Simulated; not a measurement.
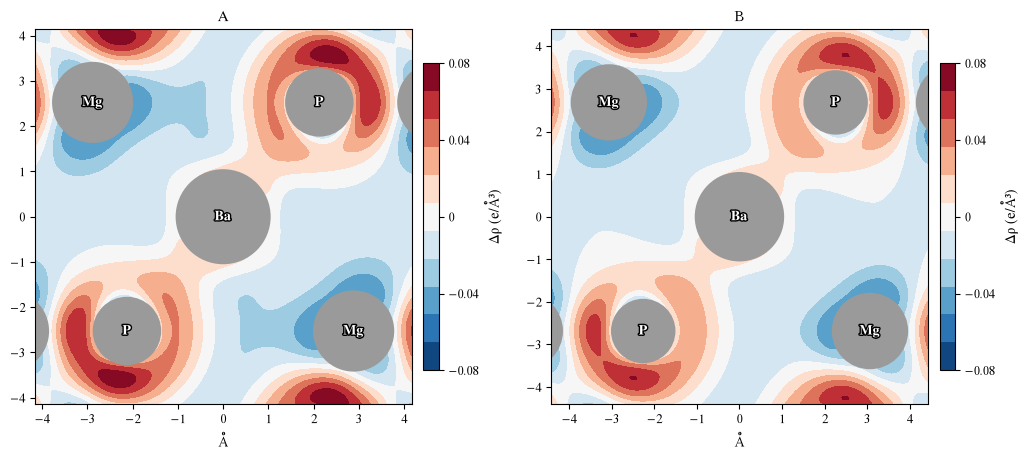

BaMg₂P₂: deformation density on the (110) plane of the conventional cell at two volumes, with the same fractional coordinates and one colour scale. Grey discs cover the cores.

Space group P-3m1. The cell comes from a database of computed structures, not from a measurement.

These are results of DFT PBEsol, scalar-relativistic, plane waves, PAW, not measurements.

### Which panel is the larger cell, by how much, and what changes?

B is the larger cell: B has 120 % of the volume of A.
- From A to B, Mg–P goes from 2.62 to 2.78 Å, and Δρ at its midpoint from +0.055 to +0.047 e/Å³.
- From A to B, Ba–P goes from 3.30 to 3.51 Å, and Δρ at its midpoint from +0.02 to +0.015 e/Å³.
- The pressure is −1.4 GPa in A and −7.5 GPa in B.
- Bader charges in A: Ba +1.27, Mg +1.53 and P −2.17 e; in B: Ba +1.34, Mg +1.50 and P −2.17 e.
- The rearranged charge is 0.23 e an atom in A and 0.24 e in B.

Run times: 15 s (base cell) and 17 s (scaled cell), on 2 threads of Intel(R) Xeon(R) 6975P-C (Granite Rapids), with other jobs on the host.
